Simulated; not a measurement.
```yaml
crystal:
  lattice:
    - [4.10500, 0.00000, 0.00000]
    - [0.00000, 4.10500, 0.00000]
    - [0.00000, 0.00000, 4.10500]
  atoms:
    - { symbol: V, position: [0.00000, 0.00000, 0.50000] }
    - { symbol: V, position: [0.00000, 0.50000, 0.00000] }
    - { symbol: V, position: [0.50000, 0.50000, 0.50000] }
    - { symbol: V, position: [0.50000, 0.00000, 0.00000] }
    - { symbol: N, position: [0.00000, 0.50000, 0.50000] }
    - { symbol: N, position: [0.00000, 0.00000, 0.00000] }
    - { symbol: N, position: [0.50000, 0.00000, 0.50000] }
    - { symbol: N, position: [0.50000, 0.50000, 0.00000] }
```

Space group Fm-3m; computed pressure about 32 GPa in this cell; the SCF solution may not be the lowest one; Hubbard U of 3.5 eV on V d only; spin-polarised.

The calculation used DFT, PBE+U, PAW, plane waves, scalar-relativistic.

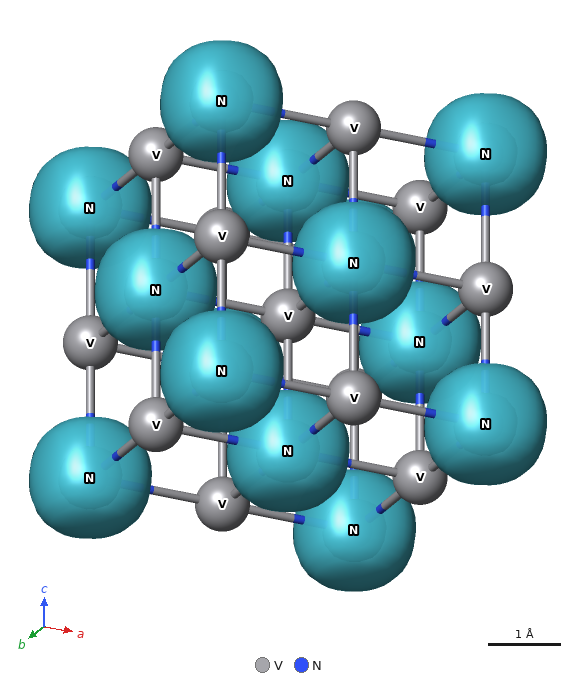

VN. Isosurface of the ELF at 0.7 (cyan), seen at an oblique angle. Only the valence region is drawn (cores and ρ < 0.01 e/Å³ removed). Sticks mark near contacts.

Identify the bonds, lone pairs and shells in this picture.

The surface consists of four regions wrapped around N (the valence shell of each), counted in one cell of 8 atoms. Any copies at cell faces, edges or corners count once. Profiles from the grid: V–N (2.05 Å): the ELF peaks at about 0.80 in the valence shell of N, 0.7 Å from its nucleus, and is about 0.20 at the midpoint (no localised pair shows between them).

How are the moments arranged in this solution?

Parallel moments (a ferromagnetic arrangement) in this solution; site moments V: +1.5 μB (×4) in one cell of 8 atoms, with smaller moments on N (up to −0.09 μB).

The run behind this (4 atoms in its input) took 23 s on 2 threads of Arm Neoverse V2, with a peak memory of 0.51 GiB. Launch command: `dft run input.yaml --threads 2 --pin off --max-ram 5120MiB --backend cpu --events-out ev --progress --plain --runs-dir out`. The host was shared with other jobs. The program was a development build.
